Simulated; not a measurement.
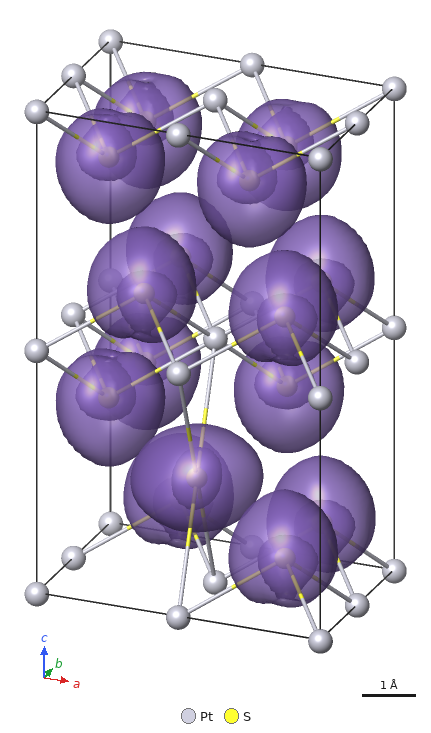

Pt₈S₁₅ (cell with a defect). Isosurface of the electron localisation function at 0.7 (purple), seen slightly off an axis. Only the valence region is drawn (cores and ρ < 0.01 e/Å³ removed). Sticks mark near contacts.

Not relaxed (largest force 0.6 eV/Å); computed pressure about −3 GPa in this cell.

These are results of DFT PBE+D3(BJ), scalar-relativistic, plane waves, PAW, not measurements.

```
CELL_PARAMETERS angstrom
3.58331 -6.20647 0.00000
3.58331 6.20647 0.00000
0.00000 0.00000 9.32455
ATOMIC_POSITIONS crystal
Pt 0.49955 0.00044 0.99725
Pt 0.50045 0.00088 0.50275
Pt 0.00088 0.00044 0.99692
Pt 0.99999 0.00000 0.50137
Pt 0.49955 0.49912 0.99725
Pt 0.50045 0.49956 0.50275
Pt 0.00001 0.50000 0.99863
Pt 0.99912 0.49956 0.50308
S 0.33564 0.16782 0.62883
S 0.83272 0.16638 0.12813
S 0.83184 0.16713 0.62883
S 0.33393 0.66697 0.12809
S 0.33402 0.66701 0.63163
S 0.83272 0.66635 0.12813
S 0.83184 0.66471 0.62883
S 0.50000 0.25000 0.25000
S 0.66436 0.33218 0.87117
S 0.16728 0.33362 0.37187
S 0.16816 0.33287 0.87117
S 0.66607 0.83303 0.37191
S 0.66598 0.83299 0.86837
S 0.16728 0.83365 0.37187
S 0.16816 0.83529 0.87117
```

Describe the localisation domains.

Answer. The ELF exceeds this value in 15 regions wrapped around S (the valence shell of each), counted in one cell of 23 atoms. Regions shared between cells count once.

Values along some short contacts:
Pt–S (2.37 Å): the ELF peaks at about 0.85 in the valence shell of S, 0.8 Å from its nucleus, and is about 0.45 at the midpoint.

The PBE+D3(BJ) single point behind this (23 atoms in its input) took 29 s (wall time) on 4 threads of Intel Xeon 6975P-C (Granite Rapids), with a peak memory of 2.6 GiB. Launch command: `dft run input.yaml --threads 4 --pin off --max-ram 9216MiB --backend cpu --events-out ev --progress --plain --runs-dir out`. The host was shared, so the time is rough. The program was a development build.
